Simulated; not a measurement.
System: Ga$_{3}$As$_{3}$CO (slab).

Input

```
crystal:
  lattice:
    - [4.0010046544, 0.0, 0.0]
    - [0.0, 4.0010046544, 0.0]
    - [0.0, 0.0, 27.2228438066]
  atoms:
    - { symbol: As, position: [0.0, 0.5, 0.3122377684] }
    - { symbol: Ga, position: [0.5, 0.5, 0.3642003324] }
    - { symbol: As, position: [0.5, 0.0, 0.4161628963] }
    - { symbol: Ga, position: [0.0, 0.0, 0.4669791572] }
    - { symbol: As, position: [0.0, 0.5, 0.5203422208] }
    - { symbol: Ga, position: [0.5, 0.5, 0.5743213478] }
    - { symbol: C, position: [0.5, 0.5, 0.6492584122] }
    - { symbol: O, position: [0.5, 0.5, 0.6915023456] }
basis:
  ecutwfc: 420
kpoints:
  mp_grid: { grid: [7, 7, 1] }
hamiltonian:
  xc: pbesol
scf:
  occupations: { method: gaussian, width: 0.05 }
output:
  forces: true
  eigenvalues: true
  write_density: true
  write_potential: true
  elf: true
  volumetric_format: npy
relax:
  adjacent_minimum: "off"
  f_tol: 0.03
  max_steps: 70
  constraints: [{ sites: [0, 1, 2] }]
efield:
  axis: 3
  dipole_correction: true
  ramp_width: 0.04
```

Run with:

```sh
dft run input.yaml --threads 2 --pin off --max-ram 5120MiB --backend cpu --events-out ev --progress --plain --runs-dir out
```

The fields are those of the run's last geometry, not of the input's.

Relaxed with some atoms held in place (force components of up to 0.6 eV/Å remain on those).

These are results of DFT PBEsol, scalar-relativistic, plane waves, PAW, not measurements.

### What will maps of the valence pseudo-density and electron localisation function show?

C–O (1.16 Å): ρ is about 3.9 e/Å³ halfway; the ELF peaks at about 0.85 between the atoms.
Ga–C (1.92 Å): the density is about 0.76 e/Å³ at the midpoint; the ELF peaks at about 0.95 in the valence shell of C, 0.6 Å from its nucleus, and is about 0.50 at the midpoint.

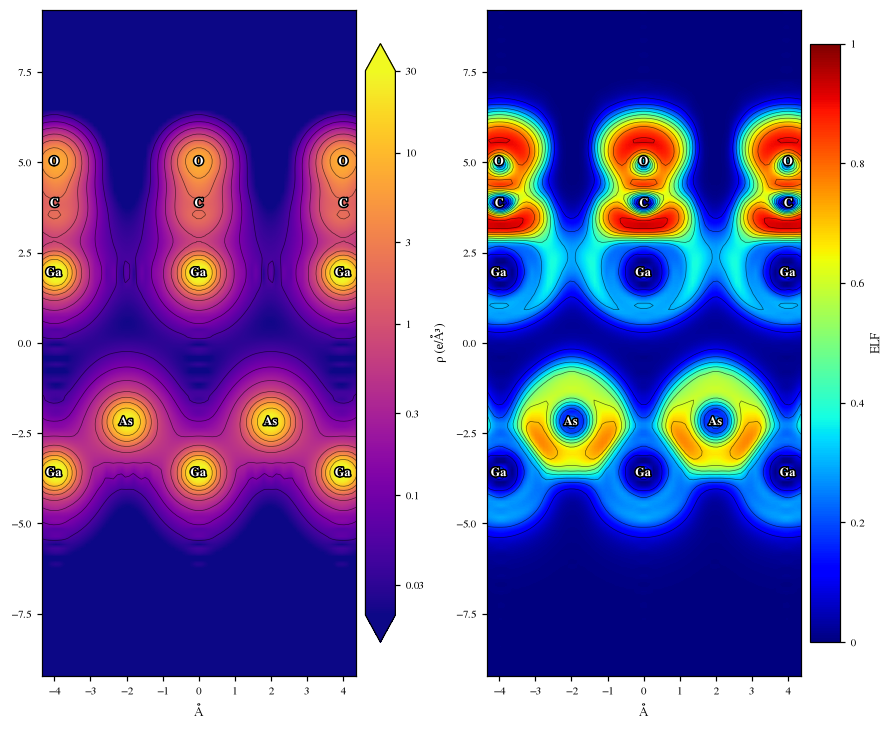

Computed valence pseudo-density and electron localisation function on the (100) plane of the calculation cell, a cut from vacuum to vacuum, in this order. 

Core electrons are frozen (PAW), and the valence fields are smoothed inside the atomic spheres.

Run time: the PBEsol relaxation behind this (8 atoms in its input) took 77 s on 2 threads of AMD EPYC 7R43 (Zen 3), with a peak memory of 0.88 GiB. The host was shared, so the time is rough. The program was a development build.
